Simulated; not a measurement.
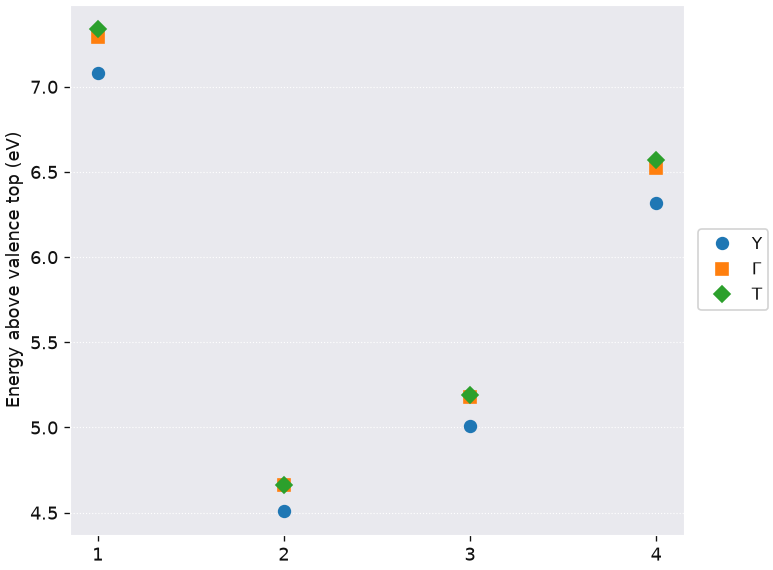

Lowest conduction level at each named k point, counted from the valence-band top at Γ, by several methods on one cell of ScHO₂, space group Cmc2_1 (No. 36), 8 atoms in the primitive cell, relaxed with r2SCAN+rVV10; a = 6.64 Å, b = 6.64 Å, c = 4.02 Å, α = 90.00°, β = 90.00°, γ = 151.72°. All runs are without spin-orbit coupling and carry no moments. In reduced coordinates of the cell that was run, Y is (−0.5, 0.5, 0) and T is (−0.5, 0.5, 0.5). The cell is at 4 GPa in PBE.

### Which column is which method? They are PBE0, HSE06, r2SCAN and PBE.

1 is PBE0; 2 is PBE; 3 is r2SCAN; 4 is HSE06.

| method | program | Y (eV) | Γ (eV) | T (eV) |
| --- | --- | --- | --- | --- |
| PBE | unnamed code | 4.51 | 4.66 | 4.66 |
| r2SCAN | unnamed code | 5.01 | 5.18 | 5.19 |
| HSE06 | unnamed code | 6.32 | 6.52 | 6.57 |
| PBE0 | unnamed code | 7.08 | 7.29 | 7.34 |

### Does PBE0 shift these levels rigidly from PBE?

The shifts are +2.57 eV at Y, +2.63 eV at Γ and +2.68 eV at T, and at points that aren't plotted +2.69 eV (Z), +2.64 eV (S), +2.71 eV (R), +2.63 eV (X) and +2.71 eV (A): over the named points that both runs hold, a spread of 0.14 eV on a mean of 2.66 eV, so one shift describes them well.

Settings. PBE: built-in PAW set, 8×8×6 k mesh, 420 eV cutoff, Fermi-Dirac smearing of 0.02 eV. r2SCAN: built-in PAW set, 8×8×6 k mesh, 500 eV cutoff, fixed occupations. HSE06: built-in PAW set, 6×6×4 k mesh, 420 eV cutoff, fixed occupations. PBE0: built-in PAW set, 6×6×4 k mesh, 420 eV cutoff, fixed occupations.

The cell comes from a database of computed structures, and whether it is the stable form of this composition wasn't checked. r2SCAN, HSE06 and PBE0: the PAW data sets were made with another functional. LDA, GGA and most meta-GGA functionals understate gaps. In reduced coordinates of the cell that was run, Z is (0, 0, 0.5), S is (0, 0.5, 0), R is (0, 0.5, 0.5), X is (0.266, 0.266, 0) and A is (0.266, 0.266, 0.5).

Wall-clock times with 8 atoms in the input: PBE band structure, 3.8 s; r2SCAN single point, 6.5 s; HSE06 single point, 98 s; PBE0 single point, 1.8 min. They ran on 4 threads of AMD EPYC 9R45 (Zen 5). Launch command: `dft run input.yaml --threads 4 --pin off --max-ram 5529MiB --backend cpu --events-out ev --progress --plain --runs-dir out`. Each time covers all that its run computed. The hosts were shared with other jobs. The program was a development build.
